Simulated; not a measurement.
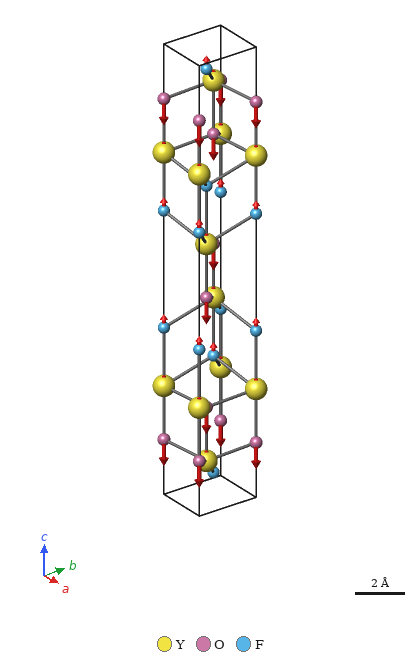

One vibrational mode of crystalline YOF at the zone centre. The red arrows are the displacements of the atoms (eigenvector over the root of the mass), of arbitrary overall length and sign. A ball-and-stick model of the conventional cell (3 times the calculation's cell), seen slightly off an axis. Lengths and directions refer to the drawn axes.

Level of theory: DFT PBE, scalar-relativistic, plane waves, PAW.

Input file:
```yaml
crystal:
  lattice:
    - [1.9097791528, 1.102611508, 6.3697853522]
    - [-1.9097791528, 1.102611508, 6.3697853522]
    - [0.0, -2.205223016, 6.3697853522]
  atoms:
    - { symbol: "Y", position: [0.2408191107, 0.2408191107, 0.2408191107] }
    - { symbol: "Y", position: [0.7591808893, 0.7591808893, 0.7591808893] }
    - { symbol: O, position: [0.121809048, 0.121809048, 0.121809048] }
    - { symbol: O, position: [0.878190952, 0.878190952, 0.878190952] }
    - { symbol: F, position: [0.3700805382, 0.3700805382, 0.3700805382] }
    - { symbol: F, position: [0.6299194618, 0.6299194618, 0.6299194618] }
basis:
  ecutwfc: 420
kpoints:
  mp_grid: { grid: [6, 6, 6] }
hamiltonian:
  xc: pbe
scf:
  occupations: { method: fixed }
output:
  eigenvalues: true
phonons:
  method: dfpt
  dielectric: true
  rigid_motions: translations
  eigenvectors: true
```

Run as
```bash
dft run input.yaml --threads 2 --pin off --max-ram 7168MiB --backend cpu --events-out ev --progress --plain --runs-dir out
```

Frequencies are those without the non-analytic (LO–TO) term.

**Give the symmetry, activity and frequency of this mode.**

This is the A₂u mode at 14.1 THz, the highest optical level, infrared-active by symmetry. The O sublattice moves against the F and Y sublattices, along c; it stretches short O–Y bonds (2.27 Å); the kinetic energy is shared as O 81 %, F 15 %, Y 4 %. Its infrared intensity is 5.4 (D/Å)²/amu.

Run time: the PBE phonon run behind this needed 62 s of wall time on 2 threads of AMD EPYC 9R45 (Zen 5), with a peak memory of 1.1 GiB. The host was shared, and the program was a development build.
